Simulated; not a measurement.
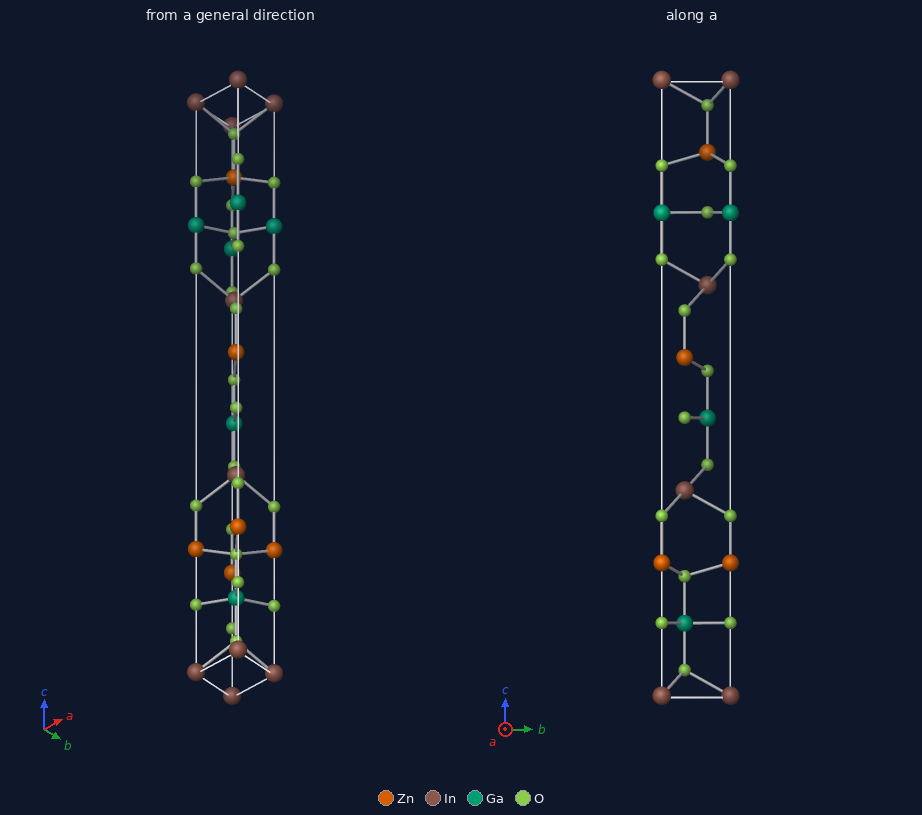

The crystal in a ball-and-stick representation, seen from a general direction and along the a axis. Atoms at the boundary of the conventional unit cell (the box) are drawn once for each face, edge or corner they touch.

Find the formula by counting the atoms in the cell.

Answer. ZnInGaO₄. The cell holds 3 Zn, 3 In, 3 Ga, 12 O, counting shared atoms by their share.

Give the crystal system and centring.

Answer. Rhombohedral (trigonal R) lattice; the crystal system is trigonal.

How many neighbours does Ga have, and of what kind?

Answer. Each Ga has five O in a trigonal bipyramidal arrangement.

Provenance: a structure listed in the Materials Project. It was relaxed with DFT PBEsol, scalar-relativistic, plane waves, PAW.

Run time: the PBEsol cell relaxation behind this (14 atoms in its input) took 7.1 min of wall time on 2 threads of Intel Xeon Platinum 8488C (Sapphire Rapids), with a peak memory of 1.2 GiB. The host was shared, and the program was a development build.
